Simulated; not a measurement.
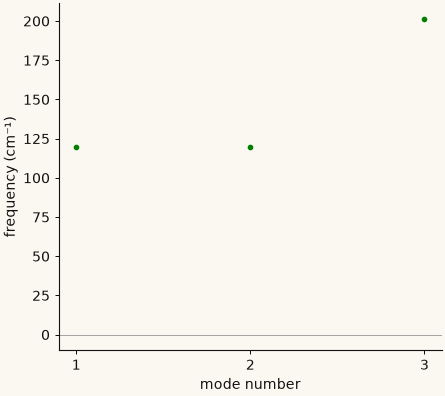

Caption: Zone-centre optical phonon frequencies (the three acoustic modes are left out) for Ir, space group P6_3/mmc (No. 194).

No frequency is imaginary, so the structure is stable to these displacements (zone-boundary modes weren't tested here). The highest mode lies at 201.2 cm⁻¹. The optical modes lie at 119.6 (×2), 201.2 cm⁻¹.

How it was computed, with an electronic-structure code: harmonic phonon frequencies at the zone centre with atoms at rest in the given cell, without the long-range term of polar modes, the three translations left out, imaginary frequencies are negative; plane waves with PAW datasets, Γ-centred k mesh. Level: PBE, no spin polarisation.

wave cutoff 420 eV; k mesh 18×18×10; occupations Fermi–Dirac; smearing width 0.15 eV; pressure 7 GPa; phonon method linear response.

Starting cell:
```
Ir
1.0
     2.73235    0.00000    0.00000
    -1.36617    2.36628    0.00000
     0.00000    0.00000    4.42785
Ir
2
Direct
  0.66667 0.33333 0.75000
  0.33333 0.66667 0.25000
```

Keep in mind: metal sensitive to the k mesh.

The PBE phonon run behind this took 1.7 min of wall time on one thread of AMD EPYC 7R43 (Zen 3), with a peak memory of 1.2 GiB. Launch command: `dft run input.yaml --threads 1 --pin off --max-ram 3072MiB --backend cpu --events-out ev --progress --plain --runs-dir out`. The host was shared, and the program was a development build.
